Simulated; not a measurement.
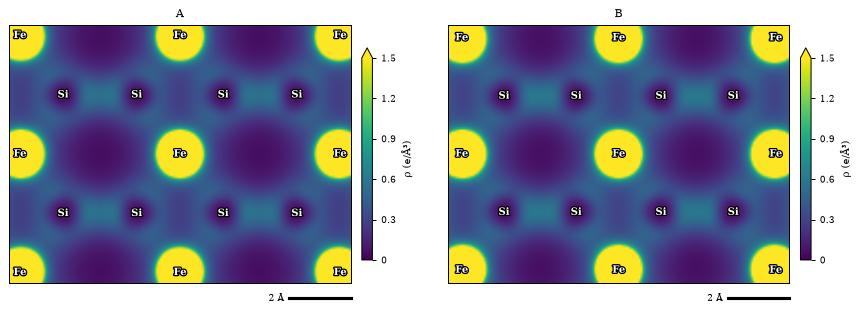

FeSi2. The valence electron density of two cells that differ in size, on the (110) plane of each (indices in the axes of the calculation cell), at one length scale and on one colour scale: A has 12.8 Å³ an atom and B 12.1.

All numbers below come from Kohn-Sham DFT of a periodic cell, PBEsol, built-in PAW.

The density is the valence pseudo-density of a PAW calculation; it isn't the true density close to the nuclei.

The larger cell:

```
CELL_PARAMETERS angstrom
2.71932 0.00000 0.00000
0.00000 2.71932 0.00000
0.00000 0.00000 5.19548
ATOMIC_POSITIONS crystal
Fe 0.00000 0.00000 0.00000
Si 0.50000 0.50000 0.73000
Si 0.50000 0.50000 0.27000
```

The smaller cell: a = 2.666 Å, b = 2.666 Å, c = 5.094 Å, α = 90.00°, β = 90.00°, γ = 90.00°.

Question: What changes from the larger cell to the smaller?

Answer: From the larger cell to the smaller, Si–Si goes from 2.39 to 2.34 Å, and the density at its midpoint from 0.55 to 0.59 e/Å³; Fe–Si goes from 2.38 to 2.33 Å, and the density at its midpoint from 0.44 to 0.48 e/Å³; the pressure goes from −9 to 2.6 GPa.

Run times: of two timed runs behind this (PBEsol single point; inputs of 3 atoms), the shorter took 7.6 s of wall time and the longer 7.9 s, on one thread of Intel Xeon at 2.3 GHz. The hosts were shared with other jobs. The program was a development build.
